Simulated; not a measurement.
# Geometry relaxation of LuF₃ (part 1 of 2)

System: LuF₃ (P-3m1, 4 atoms in the cell).
Method: DFT r2SCAN, scalar-relativistic, plane waves, PAW, no spin polarisation.

The structure derives from a Materials Project entry. It belongs to a series of runs on one base structure; here: volume × 1.040. Figures and captions count atoms from 1; the log counts them from 0 in places.

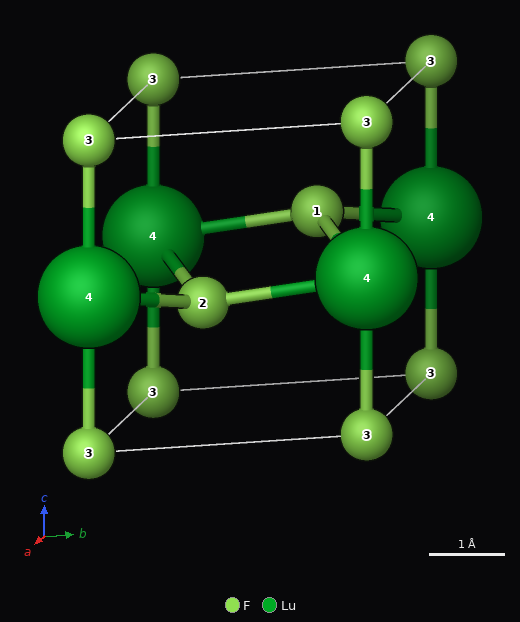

Figure 1. The input geometry (ball-and-stick view of the cell of the calculation, seen slightly off an axis; atoms are numbered from 1 in the order of the input).

Input file
```yaml
crystal:
  lattice:
    - [3.9222010088, 0.0, 0.0]
    - [-1.9611005044, 3.3967257124, 0.0]
    - [0.0, 0.0, 4.3170753686]
  atoms:
    - { symbol: F, position: [0.3333333333, 0.6666666667, 0.6035956591] }
    - { symbol: F, position: [0.6666666667, 0.3333333333, 0.3964043409] }
    - { symbol: F, position: [0.0, 0.0, 0.0] }
    - { symbol: Lu, position: [0.0, 0.0, 0.5] }
basis:
  ecutwfc: 500
  ecutrho_ratio: 4
kpoints:
  mp_grid: { grid: [8, 8, 6] }
hamiltonian:
  xc: r2scan
scf:
  occupations: { method: gaussian, width: 0.05 }
output:
  forces: true
  stress: true
  eigenvalues: true
  write_density: true
  write_potential: true
  elf: true
  volumetric_format: npy
relax:
  f_tol: 0.01
  max_steps: 40
  cell: { stress_tol: 0.1, fix: [volume] }
```

Run on 2 threads of Intel Xeon (Granite Rapids), 64 GiB of memory available, shared host.

Launch command:
```bash
dft run input.yaml --threads 2 --pin off --max-ram 3072MiB --backend cpu --events-out ev --progress --plain --runs-dir out
```

Output
```
Engine: dft, x86_64-unknown-linux-gnu
Pseudopotentials: kind: paw
Pseudopotential: F, paw, valence charge 7, recommended cutoff 500 eV (meta_gga), F.paw
Pseudopotential: Lu, paw, valence charge 25, recommended cutoff 500 eV (meta_gga), Lu.paw
Functional definition: r2SCAN
  parameter k0 = 0.174
  parameter k1 = 0.065
  parameter a1 = 4.9479
  exchange = r2scan_x(k0 = k0, k1 = k1, a1 = a1)
  correlation = r2scan_c
Crystal: 4 atoms, lattice volume = 57.515 Å³
Basis set: ecut = 500 eV, 1473 PW (Γ), exchange–correlation on 120×120×128 points (64 copies of the dense FFT grid, shifted against one another)
Bands: 28, of which v1, the nominal top of the filled ones, is band 23 counted from 1 (22 counted from 0)
Symmetry: 12 space group operations
Space group: P-3m1 (ITA 164), of the structure as read, at distance tolerance 3.9e-5 Å
k-points: 50 of 384
Non-local potential: F, projectors of the file, l = 0: 2, l = 1: 2, l = 2: 1
Non-local potential: Lu, projectors of the file, l = 0: 3, l = 1: 2, l = 2: 2, l = 3: 3
PAW form: soft (Blöchl's): semilocal exchange-correlation on the pseudo side does not see the compensation charge
PAW frozen core: F, regenerated for the run's functional (the file was generated under x = pbe(κ = 0.804, μ = 0.2195149727645171), c = pbe(β = 0.06672455060314922))
PAW frozen core: Lu, regenerated for the run's functional (the file was generated under x = pbe(κ = 0.804, μ = 0.2195149727645171), c = pbe(β = 0.06672455060314922))
PAW one-centre angular grid: F, 302 points (default); XC on 160 Gauss nodes
PAW one-centre angular grid: Lu, 974 points (default); XC on 160 Gauss nodes
Initial density: superposition of atomic densities (neutral atoms: chi_scale 0, normalization atom), corrected by the library's trained network
Initial wavefunctions: pseudopotential atomic-orbital guess
Functional: x = r2scan, c = r2scan; τ floored in thin density (d = 2e-4 eV/Å³)
SCF iter   1: F=—  HF=-17181.536527 eV  |F-HF|=—  |Δ(HF+E_count)|=         —  Δρ=9.87e-3  dr2=4.24e-2  dr2_τ=1.08e-1  ethr=1.77e-3  ⟨swp⟩=5.2  Hψ=5818  notcnv=0
preconditioner: auto → Resta (q_TF=auto, 2.629 Å⁻¹)  ε∞=4.4  [insulator: Δε(μ)=7.637 eV  Ē_g=17.495 eV  σ=0.050 eV  W_gap=1.00  n_scr=20 (ndim 8)  ℏωp=32.5 eV  f_vac=0.240  D(μ)=0.00/eV (n_scr^D=0)  ε∞_Penn≈4.4]
SCF iter   2: F=—  HF=-17181.577843 eV  |F-HF|=—  |Δ(HF+E_count)|=   4.13e-2  Δρ=5.53e-3  dr2=1.05e-2  dr2_τ=3.45e-3  ethr=9.23e-5  ⟨swp⟩=2.2  Hψ=3165  notcnv=0  defer=50
SCF iter   3: F=—  HF=-17181.571111 eV  |F-HF|=—  |Δ(HF+E_count)|=   6.73e-3  Δρ=3.33e-3  dr2=3.26e-3  dr2_τ=4.68e-4  ethr=2.28e-5  ⟨swp⟩=2.0  Hψ=2700  notcnv=0  defer=50
SCF iter   4: F=—  HF=-17181.571016 eV  |F-HF|=—  |Δ(HF+E_count)|=   9.47e-5  Δρ=1.07e-3  dr2=5.23e-4  dr2_τ=5.64e-5  ethr=7.08e-6  ⟨swp⟩=2.0  Hψ=2941  notcnv=0  defer=50
SCF iter   5: F=—  HF=-17181.570958 eV  |F-HF|=—  |Δ(HF+E_count)|=   5.82e-5  Δρ=1.88e-4  dr2=1.24e-5  dr2_τ=2.74e-6  ethr=1.14e-6  ⟨swp⟩=2.9  Hψ=2663  notcnv=0  defer=50
SCF iter   6: F=—  HF=-17181.570973 eV  |F-HF|=—  |Δ(HF+E_count)|=   1.55e-5  Δρ=6.21e-5  dr2=1.96e-6  dr2_τ=1.94e-7  ethr=2.70e-8  ⟨swp⟩=2.0  Hψ=2500  notcnv=0  defer=50
SCF iter   7: F=—  HF=-17181.570973 eV  |F-HF|=—  |Δ(HF+E_count)|=   3.10e-7  Δρ=3.99e-5  dr2=4.80e-7  dr2_τ=6.12e-8  ethr=4.25e-9  ⟨swp⟩=2.0  Hψ=2416  notcnv=0  defer=50
SCF iter   8: F=-17181.570973 eV  HF=-17181.570973 eV  |F-HF|=3.79e-9  |Δ(HF+E_count)|=   1.03e-7  Δρ=5.14e-6  dr2=1.68e-8  dr2_τ=1.01e-9  ethr=2.17e-10  ⟨swp⟩=11.7  Hψ=11500  notcnv=0
SCF 1 converged in 8 iterations: F = -17181.570973 eV  dr2 = 1.68e-8
  greatest PAW one-centre occupation: 0.998 electrons in one spin orbital (limit 2), on the Lu atom at site 3 (counted from 0), in its partial waves of l = 3
relax step   1: F+E_penalty+E_count = -17181.57097266 eV  Δ(F+E_penalty+E_count) = +0.000e0 eV  max|allowed force component| = 7.172e-2 eV/Å  Δτ_max = 0.0000 Å  P = -3.991 GPa  Ω = 57.515 Å³  fix = [volume]  reactions: volume -3.991 GPa  (8 SCF iters, dr2 threshold 1.00e-7 eV, accepted)
Initial density: handed on by an earlier stage of this run
Initial wavefunctions: those handed on with the density
iter 1 solved again at ethr=2.93e-6 eV; its pass at ethr=3.10e-3 eV (dr2=1.35e-3 eV) is discarded
SCF iter   1: F=—  HF=-17181.564792 eV  |F-HF|=—  |Δ(HF+E_count)|=         —  Δρ=2.60e-3  dr2=1.29e-3  dr2_τ=4.33e-2  ethr=2.93e-6  ⟨swp⟩=2.3  Hψ=6710  notcnv=0
preconditioner: auto → Resta (q_TF=auto, 2.629 Å⁻¹)  ε∞=4.5  [insulator: Δε(μ)=7.252 eV  Ē_g=17.251 eV  σ=0.050 eV  W_gap=1.00  n_scr=20 (ndim 8)  ℏωp=32.5 eV  f_vac=0.250  D(μ)=0.00/eV (n_scr^D=0)  ε∞_Penn≈4.5]
SCF iter   2: F=—  HF=-17181.572686 eV  |F-HF|=—  |Δ(HF+E_count)|=   7.89e-3  Δρ=8.66e-4  dr2=1.35e-4  dr2_τ=3.48e-5  ethr=2.79e-6  ⟨swp⟩=2.0  Hψ=2731  notcnv=0
SCF iter   3: F=—  HF=-17181.572701 eV  |F-HF|=—  |Δ(HF+E_count)|=   1.48e-5  Δρ=2.90e-4  dr2=1.74e-5  dr2_τ=5.26e-6  ethr=2.93e-7  ⟨swp⟩=2.0  Hψ=2286  notcnv=0
SCF iter   4: F=—  HF=-17181.572708 eV  |F-HF|=—  |Δ(HF+E_count)|=   7.35e-6  Δρ=1.08e-4  dr2=2.93e-6  dr2_τ=6.12e-7  ethr=3.79e-8  ⟨swp⟩=2.0  Hψ=2340  notcnv=0
SCF iter   5: F=—  HF=-17181.572712 eV  |F-HF|=—  |Δ(HF+E_count)|=   3.24e-6  Δρ=4.01e-5  dr2=8.08e-7  dr2_τ=9.70e-8  ethr=6.38e-9  ⟨swp⟩=2.0  Hψ=2487  notcnv=0
SCF iter   6: F=-17181.572711 eV  HF=-17181.572711 eV  |F-HF|=8.09e-9  |Δ(HF+E_count)|=   2.90e-7  Δρ=2.46e-5  dr2=2.16e-7  dr2_τ=2.61e-8  ethr=6.99e-10  ⟨swp⟩=11.0  Hψ=13207  notcnv=0
SCF 2 converged in 6 iterations: F = -17181.572711 eV  dr2 = 2.16e-7
relax step   2: F+E_penalty+E_count = -17181.57271145 eV  Δ(F+E_penalty+E_count) = -1.739e-3 eV  max|allowed force component| = 1.712e-2 eV/Å  Δτ_max = 0.0188 Å  P = -3.607 GPa  Ω = 57.515 Å³  energy of the carried Pulay correction = -3.483e-17 eV  fix = [volume]  reactions: volume -3.607 GPa  (6 SCF iters, dr2 threshold 3.22e-7 eV, accepted)
iter 1 solved again at ethr=2.93e-7 eV; its pass at ethr=3.10e-3 eV (dr2=1.35e-4 eV) is discarded
SCF iter   1: F=—  HF=-17181.571973 eV  |F-HF|=—  |Δ(HF+E_count)|=         —  Δρ=8.13e-4  dr2=1.28e-4  dr2_τ=4.46e-3  ethr=2.93e-7  ⟨swp⟩=2.0  Hψ=6700  notcnv=0
preconditioner: auto → Resta (q_TF=auto, 2.629 Å⁻¹)  ε∞=4.5  [insulator: Δε(μ)=7.255 eV  Ē_g=17.258 eV  σ=0.050 eV  W_gap=1.00  n_scr=20 (ndim 8)  ℏωp=32.5 eV  f_vac=0.250  D(μ)=0.00/eV (n_scr^D=0)  ε∞_Penn≈4.5]
SCF iter   2: F=—  HF=-17181.572830 eV  |F-HF|=—  |Δ(HF+E_count)|=   8.57e-4  Δρ=2.67e-4  dr2=1.32e-5  dr2_τ=3.29e-6  ethr=2.77e-7  ⟨swp⟩=2.0  Hψ=2651  notcnv=0
SCF iter   3: F=—  HF=-17181.572832 eV  |F-HF|=—  |Δ(HF+E_count)|=   2.03e-6  Δρ=8.66e-5  dr2=1.95e-6  dr2_τ=4.61e-7  ethr=2.87e-8  ⟨swp⟩=2.0  Hψ=2196  notcnv=0
SCF iter   4: F=—  HF=-17181.572833 eV  |F-HF|=—  |Δ(HF+E_count)|=   9.01e-7  Δρ=3.42e-5  dr2=4.34e-7  dr2_τ=6.25e-8  ethr=4.23e-9  ⟨swp⟩=2.5  Hψ=2362  notcnv=0
SCF iter   5: F=—  HF=-17181.572833 eV  |F-HF|=—  |Δ(HF+E_count)|=   2.98e-7  Δρ=1.43e-5  dr2=1.31e-7  dr2_τ=1.20e-8  ethr=9.44e-10  ⟨swp⟩=2.0  Hψ=2512  notcnv=0
SCF iter   6: F=—  HF=-17181.572833 eV  |F-HF|=—  |Δ(HF+E_count)|=   1.35e-8  Δρ=9.57e-6  dr2=2.96e-8  dr2_τ=4.62e-9  ethr=2.85e-10  ⟨swp⟩=2.0  Hψ=2550  notcnv=0
SCF iter   7: F=-17181.572833 eV  HF=-17181.572833 eV  |F-HF|=3.89e-10  |Δ(HF+E_count)|=   1.27e-8  Δρ=3.18e-6  dr2=2.64e-9  dr2_τ=3.87e-10  ethr=3.98e-11  ⟨swp⟩=7.8  Hψ=8786  notcnv=0
SCF 3 converged in 7 iterations: F = -17181.572833 eV  dr2 = 2.64e-9
relax step   3: F+E_penalty+E_count = -17181.57283284 eV  Δ(F+E_penalty+E_count) = -1.214e-4 eV  max|allowed force component| = 1.249e-3 eV/Å  Δτ_max = 0.0060 Å  P = -3.483 GPa  Ω = 57.515 Å³  energy of the carried Pulay correction = +1.741e-17 eV  fix = [volume]  reactions: volume -3.483 GPa  (7 SCF iters, dr2 threshold 1.83e-8 eV, accepted)
Initial wavefunctions: pseudopotential atomic-orbital guess (no wavefunctions were taken with the density)
iter 1 solved again at ethr=1.84e-8 eV; its pass at ethr=3.10e-3 eV (dr2=8.47e-6 eV) is discarded
SCF iter   1: F=—  HF=-17181.572826 eV  |F-HF|=—  |Δ(HF+E_count)|=         —  Δρ=6.65e-5  dr2=5.09e-8  dr2_τ=3.72e-8  ethr=1.84e-8  ⟨swp⟩=3.7  Hψ=10462  notcnv=0
preconditioner: auto → Resta (q_TF=auto, 2.629 Å⁻¹)  ε∞=4.5  [insulator: Δε(μ)=7.257 eV  Ē_g=17.258 eV  σ=0.050 eV  W_gap=1.00  n_scr=20 (ndim 8)  ℏωp=32.5 eV  f_vac=0.250  D(μ)=0.00/eV (n_scr^D=0)  ε∞_Penn≈4.5]
SCF iter   2: F=—  HF=-17181.572846 eV  |F-HF|=—  |Δ(HF+E_count)|=   2.01e-5  Δρ=3.36e-5  dr2=1.31e-8  dr2_τ=4.74e-7  ethr=1.11e-10  ⟨swp⟩=2.0  Hψ=2534  notcnv=0
SCF iter   3: F=—  HF=-17181.572845 eV  |F-HF|=—  |Δ(HF+E_count)|=   9.69e-7  Δρ=6.47e-7  dr2=1.70e-10  dr2_τ=3.80e-11  ethr=2.84e-11  ⟨swp⟩=2.0  Hψ=2420  notcnv=0
SCF iter   4: F=-17181.572845 eV  HF=-17181.572845 eV  |F-HF|=7.28e-12  |Δ(HF+E_count)|=  1.42e-10  Δρ=2.93e-7  dr2=5.35e-11  dr2_τ=4.24e-12  ethr=1.00e-12  ⟨swp⟩=7.0  Hψ=7902  notcnv=0
SCF 4 converged in 4 iterations: F = -17181.572845 eV  dr2 = 5.35e-11
relax step   4: F+E_penalty+E_count = -17181.57284489 eV  Δ(F+E_penalty+E_count) = -1.205e-5 eV  max|allowed force component| = 1.224e-3 eV/Å  Δτ_max = 0.0000 Å  P = -3.482 GPa  Ω = 57.515 Å³  fix = [volume]  reactions: volume -3.482 GPa  stress off target by 1.98e-3 GPa on what of the cell is left free  SCF on the basis re-selected at this cell (its energy is not comparable with the rows above)  (4 SCF iters)
```

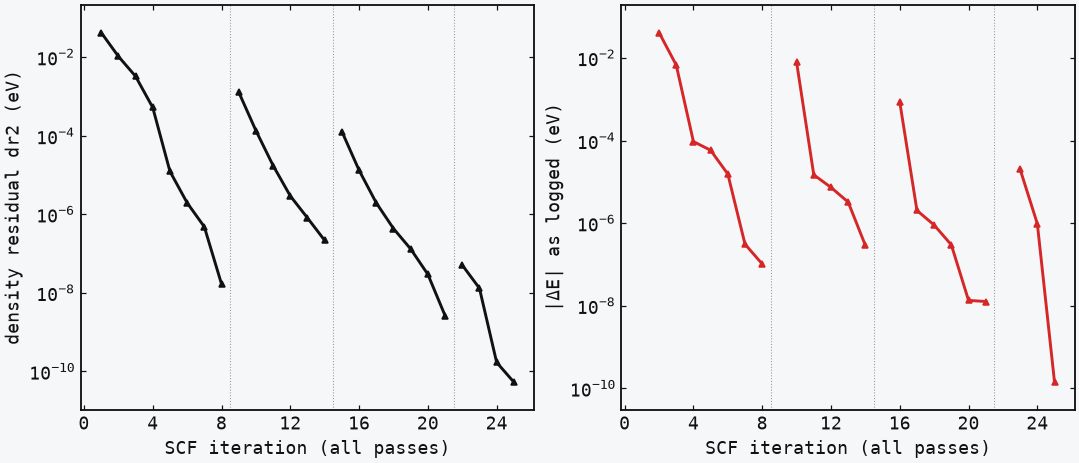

Figure 2. Convergence of the self-consistent field: density residual dr2 and size of the energy change against the SCF iteration. The dotted lines part the SCF passes of the relaxation: geometry steps, rejected trials and re-solves on a re-selected basis. The passes take 8, 6, 7 and 4 iterations.

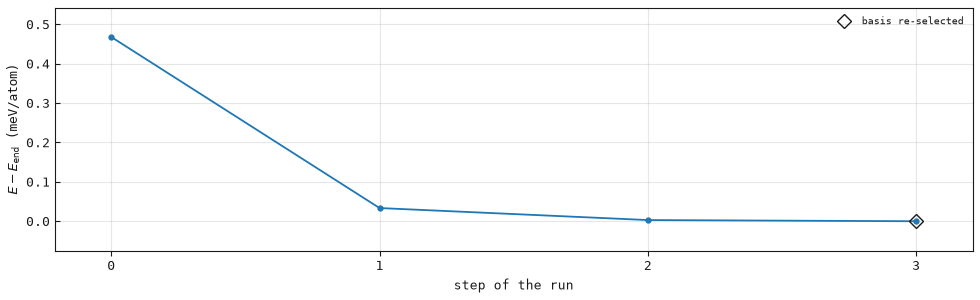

Figure 3. Progress of the relaxation, step by step (the first geometry is step 0 here and step 1 in the log).

Cost: the r2SCAN fixed-volume relaxation behind this (4 atoms in its input) took 14 s of wall time on 2 threads of Intel Xeon 6975P-C (Granite Rapids). The machine was shared, and the program was a development build.
